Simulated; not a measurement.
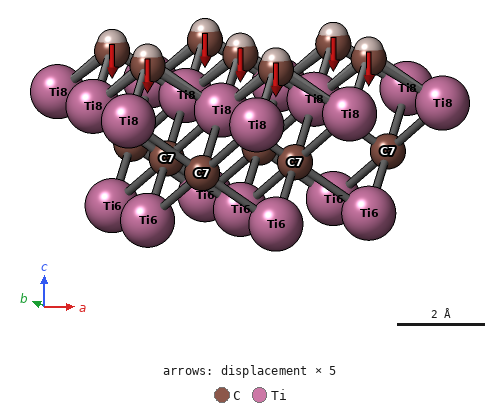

This is a constrained relaxation of a slab of composition Ti4C5. The starting structure is drawn faded, the final one solid; red arrows show the displacements, magnified 5 times.

The picture is a ball-and-stick view of the atoms within 5.0 Å of the atom that moves most (axes of the 2 × 2 repeat of the cell, outlined in the plane, without the vacuum), seen slightly off an axis.

4 atoms are held fixed.

Computed with DFT r2SCAN, scalar-relativistic, plane waves, PAW; settings changed.

The input:
```yaml
crystal:
  lattice:
    - [3.060358149, 0.0, 0.0]
    - [-1.5301790745, 2.6503479017, 0.0]
    - [0.0, 0.0, 26.9950878602]
  atoms:
    - { symbol: C, position: [0.3333333333, 0.6666666667, 0.3148720998] }
    - { symbol: Ti, position: [0.6666666667, 0.3333333333, 0.3611540749] }
    - { symbol: C, position: [0.0, 0.0, 0.4074360499] }
    - { symbol: Ti, position: [0.3333333333, 0.6666666667, 0.453718025] }
    - { symbol: C, position: [0.6666666667, 0.3333333333, 0.5] }
    - { symbol: Ti, position: [0.0, 0.0, 0.546281975] }
    - { symbol: C, position: [0.3333333333, 0.6666666667, 0.5925639501] }
    - { symbol: Ti, position: [0.6666666667, 0.3333333333, 0.6388459251] }
    - { symbol: C, position: [0.0, 0.0, 0.6851279002] }
basis:
  ecutwfc: "44.1 Ry"
kpoints:
  mp_grid: { grid: [12, 12, 1] }
hamiltonian:
  xc: r2scan
scf:
  occupations: { method: gaussian, width: 0.1 }
output:
  forces: true
  eigenvalues: true
relax:
  adjacent_minimum: "off"
  f_tol: 0.03
  max_steps: 70
  constraints: [{ sites: [0, 1, 2, 3] }]
efield:
  axis: 3
  dipole_correction: true
  ramp_width: 0.04
```

Run as
```bash
dft run input.yaml --threads 2 --pin off --max-ram 5120MiB --backend cpu --events-out ev --progress --plain --runs-dir out
```

> Atoms of which element are displaced furthest, and by how much?

Carbon: up to 0.16 Å, against 0.00 Å for titanium.

> What did the optimiser do to the structure, and how much energy did it gain?

C9 moves most: 0.16 Å along the normal (−c). Ti stays in place. The lattice vectors keep their values. Among the contacts that change: Ti8–C9 2.164 → 2.073 Å, C7–Ti8 2.164 → 2.173 Å, Ti6–Ti8 3.060 → 3.066 Å, Ti6–C7 2.164 → 2.159 Å. Among the angles between lasting bonds that change: Ti8–C9–Ti8 90.0° → 95.2°, C9–Ti8–C9 90.0° → 95.2°, C7–Ti8–C9 180.0° → 175.9°. After 4 geometry steps the energy has fallen by 93.4 meV per cell of the calculation. The largest force component left free by the constraints goes from 1.1 to 0.0085 eV/Å.
